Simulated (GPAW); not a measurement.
# TiO2 (P4_2/mnm) in GPAW: further runs

Aim: see how the results for TiO2 move with the level of theory and the settings. Levels: LDA, optB88-vdW. Tasks: dielectric tensor, equation of state, band structure.

Program: GPAW 26.7.0. These are calculated values, not measurements. Logs are shortened: lines on timing, memory, paths and dates and some standing lists are left out, and cuts for length are marked. The log counts tension as positive stress, the text compression.

**Measured values to compare with.**

“Shallow Valence Band of Rutile GeO2 and P-type Doping”, 2020, arxiv:2011.08928 quotes, for a bulk crystal of TiO2 at 1.6 K: band gap 3.03 eV (direct).

The runs below are set against these values where they give the same quantity.

### Step 1. The crystal as given

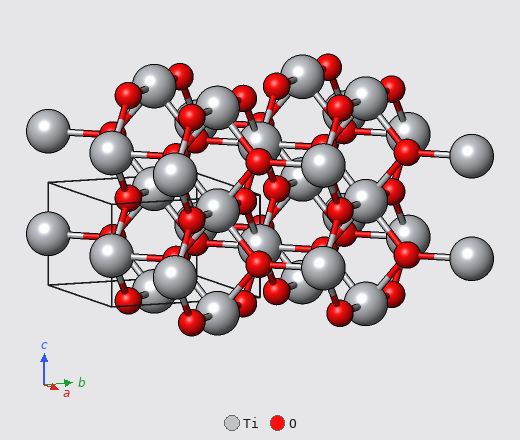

The structure, seen slightly off an axis (titanium light grey, oxygen red).

The cell is a database's computed one.

### Step 2. Dielectric tensor, LDA

File run.py:

```python
import numpy as np
from ase import Atoms
from ase.dft.bandgap import bandgap
from ase.io import write
from gpaw import GPAW, PW
from gpaw.response.df import DielectricFunction

atoms = Atoms(['Ti', 'Ti', 'O', 'O', 'O', 'O'],
              cell=[[4.5998373239, 0.0, 0.0],
                    [0.0, 4.5998373239, 0.0],
                    [0.0, 0.0, 2.95921356]],
              scaled_positions=[[0.0, 0.0, 0.5],
                                [0.5, 0.5, 0.0],
                                [0.30432132, 0.30432132, 0.5],
                                [0.19567868, 0.80432132, 0.0],
                                [0.80432132, 0.19567868, 0.0],
                                [0.69567868, 0.69567868, 0.5]],
              pbc=True)

calc = GPAW(mode=PW(600),
            xc='LDA',
            kpts={'size': (5, 5, 7), 'gamma': True},
            occupations={'name': 'fermi-dirac', 'width': 0.001},
            nbands=43,
            convergence={'density': 1e-06},
            maxiter=150,
            txt='gpaw.txt')
atoms.calc = calc
energy = atoms.get_potential_energy()
calc.write('gs.gpw')
write('result.traj', atoms)
print(f'Energy: {energy:.6f} eV')
print('Fermi level:', round(calc.get_fermi_level(), 4), 'eV')
print(f'Gap: {bandgap(calc)[0]:.4f} eV, direct: {bandgap(calc, direct=True)[0]:.4f} eV')

for size in [(4, 4, 6), (6, 6, 9)]:
    name = 'x'.join(str(n) for n in size)
    dense = calc.fixed_density(kpts={'size': size, 'gamma': True},
                               nbands=78, convergence={'bands': 72, 'eigenstates': 1e-7},
                               update_fermi_level=True, txt=f'dense-{name}.txt')
    dense.write(f'{name}.gpw', mode='all')
    df = DielectricFunction(f'{name}.gpw', frequencies=np.array([0.0]), hilbert=False, eta=0.001,
                            ecut=80, nbands=72, intraband=False, txt=f'df-{name}.txt')
    for xc in ['RPA', 'LR0.3', 'ALDA_X']:
        for direction in ['x', 'y', 'z', [0, 1, 1], [1, 0, 1], [1, 1, 0]]:
            e0, e = df.get_macroscopic_dielectric_constant(xc=xc, direction=direction)
            print(f'{name} {xc} {direction}: {e0:.4f} without, {e:.4f} with local fields')
```

Potentials or basis: the program's PAW data sets (release 1.2.1) made for this functional, pw.

Command:

```sh
$ OMP_NUM_THREADS=1 python run.py
```

gpaw.txt:

```text
__  _  _
 | _ |_)|_||  |
 |__||  | ||/\| - 26.7.0

Input parameters:
  mode=PW(ecut=600.0),
  convergence={'density': 1e-06},
  kpts=MonkhorstPack(size=(5, 5, 7), gamma=True),
  maxiter=150,
  nbands=43,
  occupations=Occupations(name='fermi-dirac', width=0.001),
  xc=XC(name='LDA')

Diagonalizing LCAO Hamiltonian
Converting LCAO to pw mode
    .----------.
   /|          |
  / |          |
 *  |      O   |
 |  .O---------.
 Ti/  O Ti    /
 |/       O  /
 *----------*

Atoms  # Å, Bohr magnetons
|   | symbol |        x |        y |        z |    initial magnetic moments |
|---|--------|----------|----------|----------|-----------------------------|
| 0 |     Ti | 0.000000 | 0.000000 | 1.479607 | ( 0.0000,  0.0000,  0.0000) |
| 1 |     Ti | 2.299919 | 2.299919 | 0.000000 | ( 0.0000,  0.0000,  0.0000) |
| 2 |      O | 1.399829 | 1.399829 | 1.479607 | ( 0.0000,  0.0000,  0.0000) |
| 3 |      O | 0.900090 | 3.699747 | 0.000000 | ( 0.0000,  0.0000,  0.0000) |
| 4 |      O | 3.699747 | 0.900090 | 0.000000 | ( 0.0000,  0.0000,  0.0000) |
| 5 |      O | 3.200009 | 3.200009 | 1.479607 | ( 0.0000,  0.0000,  0.0000) |

Unit cell  # Å
| periodic |        x |        y |        z |  lengths |    angles |
|----------|----------|----------|----------|----------|-----------|
|      yes | 4.599837 | 0.000000 | 0.000000 | 4.599837 | 90.000000 |
|      yes | 0.000000 | 4.599837 | 0.000000 | 4.599837 | 90.000000 |
|      yes | 0.000000 | 0.000000 | 2.959214 | 2.959214 | 90.000000 |

Number of symmetries: 8
Symmetry operations  # r_c * U_cc + t_c -> r_c
|   | kind |            matrix            |
|---|------|------------------------------|
| 0 |  E   |  1, 0, 0,  0, 1, 0,  0, 0, 1 |
| 1 |  σ   |  1, 0, 0,  0, 1, 0,  0, 0,-1 |
| 2 |  σ   |  0, 1, 0,  1, 0, 0,  0, 0, 1 |
| 3 |  C2  |  0, 1, 0,  1, 0, 0,  0, 0,-1 |
| 4 |  σ   |  0,-1, 0, -1, 0, 0,  0, 0, 1 |
| 5 |  C2  |  0,-1, 0, -1, 0, 0,  0, 0,-1 |
| 6 |  C2  | -1, 0, 0,  0,-1, 0,  0, 0, 1 |
| 7 |  i   | -1, 0, 0,  0,-1, 0,  0, 0,-1 |

BZ-sampling:
  Number of BZ points: 175
  Number of IBZ points: 36

  Monkhorst-Pack size: [5, 5, 7]
  Monkhorst-Pack shift: [0, 0, 0]

K-points  # in reciprocal-cell coordinates
|     |                                coordinates |     weight |
|-----|--------------------------------------------|------------|
|   0 | (  0.00000000,   0.00000000,   0.00000000) | 0.00571429 |
|   1 | (  0.00000000,   0.00000000,   0.14285714) | 0.01142857 |
|   2 | (  0.00000000,   0.00000000,   0.28571429) | 0.01142857 |
|   3 | (  0.00000000,   0.00000000,   0.42857143) | 0.01142857 |
|   4 | (  0.20000000,  -0.20000000,   0.00000000) | 0.01142857 |
|   5 | (  0.20000000,  -0.20000000,   0.14285714) | 0.02285714 |
|   6 | (  0.20000000,  -0.20000000,   0.28571429) | 0.02285714 |
|   7 | (  0.20000000,  -0.20000000,   0.42857143) | 0.02285714 |
|   8 | (  0.20000000,   0.00000000,   0.00000000) | 0.02285714 |
|   9 | (  0.20000000,   0.00000000,   0.14285714) | 0.04571429 |
| ... |                                            |            |
|  35 | (  0.40000000,   0.40000000,   0.42857143) | 0.02285714 |

Plane wave coefficients: 2106
Cutoff: 600.0 eV

Spin-components: 1 (collinear spins)
Bands:           43
Projectors:      32
Spin-degeneracy: 2
Datatype:        complex128

Parallelization:
  kpt:    1
  domain: 1
  band:   1

Density:
  Valence electrons: 48.0
  Components: 1
  Grid points: [27 27 18]
  Charge: 0.0  # |e|

Potential:
  Grid points: [27 27 18]

species:
  Ti:
    name:    Titanium
    Z:       22.0
    valence: 12
    core:    10
    charge:  0.0  # [|e|]
    compensation charges:
      type: gauss
      rc: 0.38  # [Å]
      lmax: 2
    cutoffs:
      filter: 2.23  # [Å]
      core: 1.02  # [Å]
    projectors
    | kind |    occ | energy [eV] | rcut [Å] |
    |------|--------|-------------|----------|
    |   3s |  2.000 |     -62.257 |    1.270 |
    |   4s |  2.000 |      -4.593 |    1.270 |
    |   3p |  6.000 |     -38.791 |    1.058 |
    |   4p |  0.000 |      -1.536 |    1.058 |
    |   3d |  2.000 |      -4.463 |    1.058 |
    |    d |        |      22.748 |    1.058 |

    Using partial waves for Ti as LCAO basis

  O:
    name:    Oxygen
    Z:       8.0
    valence: 6
    core:    2
    charge:  0.0  # [|e|]
    compensation charges:
      type: gauss
      rc: 0.21  # [Å]
      lmax: 2
    cutoffs:
      filter: 1.17  # [Å]
      core: 0.83  # [Å]
    projectors
    | kind |    occ | energy [eV] | rcut [Å] |
    |------|--------|-------------|----------|
    |   2s |  2.000 |     -23.752 |    0.688 |
    |   2p |  4.000 |      -9.195 |    0.598 |
    |    s |        |       3.459 |    0.688 |
    |    p |        |      18.016 |    0.598 |
    |    d |        |       0.000 |    0.619 |

    Using partial waves for O as LCAO basis

Reference energy: -54459.530392  # eV

eigensolver:
  PPCG
  Converge bands: occupied
  niter=2

density mixing:
  MSR1-Mixer
  Pratt-step length: 0.05
  Maximum mixing coefficient: 0.75
  Old densities: 10
  SVD Regularization: 0.005
  Good broyden scale: 1.0
  Trust region scale: 1.0
  Backstep threshold: 4.0
  History deletion threshold: 6.0
  Fourier metric: weight=20.0, sigma=0.015

occupation numbers:
  Fermi-Dirac:
    width: 0.0010  # eV

poisson solver:
  ecut: 4800.0  # eV

xc functional:
  name: None

convergence criteria:
- Maximum integral of absolute [dens]ity change: 1e-06 electrons / valence electron
- Maximum [total energy] change in last 3 cyles: 0.0005 eV / valence electron
- Maximum integral of absolute [eigenst]ate change: 4e-08 eV^2 / valence electron
maximum number of iterations: 150

SCF iterations
|iter     | |      energy | eigst |  dens |
|---------|-|-------------|-------|-------|
|iter:   1| |  -66.104217 | -0.24 |       |
|iter:   2| |  -63.185499 | -1.92 | -0.80 |
|iter:   3| |  -57.753635 | -0.71 | -0.86 |
|iter:   4| |  -57.233122 | -1.87 | -1.32 |
|iter:   5| |  -57.171215 | -2.64 | -1.59 |
|iter:   6| |  -57.149076 | -3.43 | -2.00 |
|iter:   7| |  -57.148880c| -4.74 | -2.97 |
|iter:   8| |  -57.148901c| -5.80 | -3.49 |
|iter:   9| |  -57.148873c| -6.36 | -3.61 |
|iter:  10| |  -57.148873c| -7.58c| -4.20 |
|iter:  11| |  -57.148873c| -7.55c| -4.79 |
|iter:  12| |  -57.148873c| -7.94c| -5.05 |
|iter:  13| |  -57.148873c| -8.73c| -5.45 |
|iter:  14| |  -57.148873c| -9.45c| -6.22c|

Converged in 14 steps
Energy contributions relative to reference atoms: (reference = -54459.530392)

Energy contributions:
  Kinetic:          48.803931
  Coulomb:         -59.231803
  Zero:              0.870935
  External:          0.000000
  Xc:              -47.591936
  Entropy:          -0.000000
  Spinorbit:         0.000000
  ----------------------------
  Free energy:     -57.148873
  Extrapolated:    -57.148873

dipole moment: (-14.909157, -14.909157, -26.162344)  # |e|*Ang

Fermi level: 5.912
Eigenvalues  # (at kpt = [0.000, 0.000, 0.000])
| band index |      eig [eV] | occ [0-2] |
|------------|---------------|-----------|
|          0 |       -51.006 |     2.000 |
|        ... |               |           |
|         16 |         1.429 |     2.000 |
|         17 |         2.658 |     2.000 |
|         18 |         2.658 |     2.000 |
|         19 |         3.251 |     2.000 |
|         20 |         4.544 |     2.000 |
|         21 |         4.790 |     2.000 |
[... 8 lines left out ...]
|         30 |         9.813 |     0.000 |
|         31 |        11.867 |     0.000 |
|        ... |               |           |
|         42 |        24.308 |     0.000 |

Gap: 1.789 eV
Transition (v -> c):
  (s=0, k=0, n=23, [0.00, 0.00, 0.00]) -> (s=0, k=0, n=24, [0.00, 0.00, 0.00])
No difference between direct/indirect transitions
# Writing to gs.gpw (mode='')
```

stdout:

```text
Energy: -57.148873 eV
Fermi level: 5.912 eV
Gap: 1.7893 eV, direct: 1.7893 eV
4x4x6 RPA x: 7.1339 without, 6.8433 with local fields
4x4x6 RPA y: 7.1339 without, 6.8433 with local fields
4x4x6 RPA z: 8.3631 without, 8.1522 with local fields
4x4x6 RPA [0, 1, 1]: 7.7485 without, 7.4978 with local fields
[... 22 lines left out ...]
6x6x9 LR0.3 z: 8.2713 without, 9.5003 with local fields
6x6x9 LR0.3 [0, 1, 1]: 7.6714 without, 8.5913 with local fields
6x6x9 LR0.3 [1, 0, 1]: 7.6714 without, 8.5913 with local fields
6x6x9 LR0.3 [1, 1, 0]: 7.0714 without, 7.7145 with local fields
6x6x9 ALDA_X x: 7.0715 without, 6.8847 with local fields
6x6x9 ALDA_X y: 7.0715 without, 6.8847 with local fields
6x6x9 ALDA_X z: 8.2713 without, 8.1517 with local fields
6x6x9 ALDA_X [0, 1, 1]: 7.6714 without, 7.5182 with local fields
6x6x9 ALDA_X [1, 0, 1]: 7.6714 without, 7.5182 with local fields
6x6x9 ALDA_X [1, 1, 0]: 7.0714 without, 6.8847 with local fields
```

df-4x4x6.txt:

```text
FrequencyGridDescriptor(from 0.000 to 0.000 eV, 1 points)
FrequencyGridDescriptor(from 0.000 to 0.000 eV, 1 points)

Calculating chi0 body with:
    Ground state adapter containing:
    Number of spins: 1
    Number of kpoints: 96
    Number of irreducible kpoints: 28
    Number of completely occupied states: 24
    Number of partially occupied states: 24
[... 375 lines left out ...]
      (3,2)   0.00000000  0.00000000  yes
      (3,3)   0.00001629  0.00000053  yes
      (4,-4)  0.00000000  0.00000000  yes
      (4,-3)  0.00000000  0.00000000  yes
      (4,-2)  0.00000011  0.00000000  yes
      (4,-1)  0.00000000  0.00000000  yes
      (4,0)   0.00000003  0.00000000  yes
      (4,1)   0.00000000  0.00000000  yes
      (4,2)   0.00000000  0.00000000  yes
      (4,3)   0.00000000  0.00000000  yes
      (4,4)   0.00000004  0.00000000  yes
      In total: 0.999999995799493 of the surface norm square is covered on average
      In total: 0.999999995799493 of the surface norm square could be covered on average

Finished calculating f(G)
```

Wall time 11 min (1 thread of Arm Neoverse V2, shared host); peak memory 1.3 GiB.

What came out:

```yaml
Free_energy: -57.1489 eV
Band_gap_on_the_k_mesh: 1.79 eV, direct
Electronic_dielectric_tensor_diagonal: 6.78, 6.78, 8.06
```

Electronic dielectric tensor:
```
6.78 0.00 0.00
0.00 6.78 0.00
0.00 0.00 8.06
```

Caveat: the long-wavelength limit can be off by several per cent where d states take part; an odd mesh through Γ misses points on the zone boundary, where band edges often lie.

(Part 1 of 2 ends here.)
